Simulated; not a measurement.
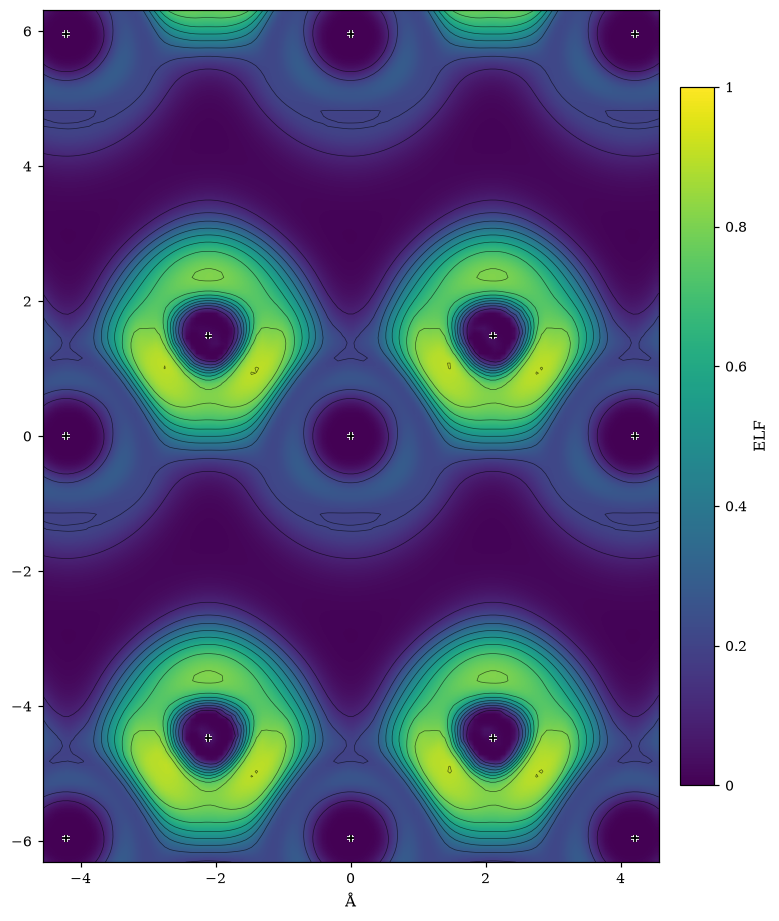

The ELF on a plane through atoms (crosses mark nuclei in the plane).

Level of theory: DFT PBE, scalar-relativistic, plane waves, PAW.

Candidates:
A. InP, a = 8.43 Å, b = 8.43 Å, c = 8.43 Å, α = 60.00°, β = 60.00°, γ = 60.00°. Space group F-43m; a structure from a database of computed crystals, not necessarily the ambient phase.
B. Si$_{31}$Te (cell charge +1, with a compensating background) (cell with a defect), a = 9.47 Å, b = 9.47 Å, c = 9.47 Å, α = 109.47°, β = 109.47°, γ = 109.47°. Spin-polarised.
C. Si, a = 9.47 Å, b = 9.47 Å, c = 9.47 Å, α = 109.47°, β = 109.47°, γ = 109.47°. Space group Fd-3m; a structure from a database of computed crystals, not necessarily the ambient phase.

Which system is this?

Answer. Candidate A: InP on the (101̄) plane of the calculation cell, which holds In and P. In–P (2.58 Å): the ELF peaks at about 0.90 in the valence shell of P, 0.8 Å from its nucleus, and is about 0.55 at the midpoint.

Wall times: PBE single point (2 runs, 16 to 32 atoms), 24 to 39 s each; PBE relaxation (32 atoms), 9 min. They ran on 4 threads of Intel Xeon at 2.1 GHz (Emerald Rapids). Each time covers all that its run computed. The hosts were shared with other jobs. The program was a development build.
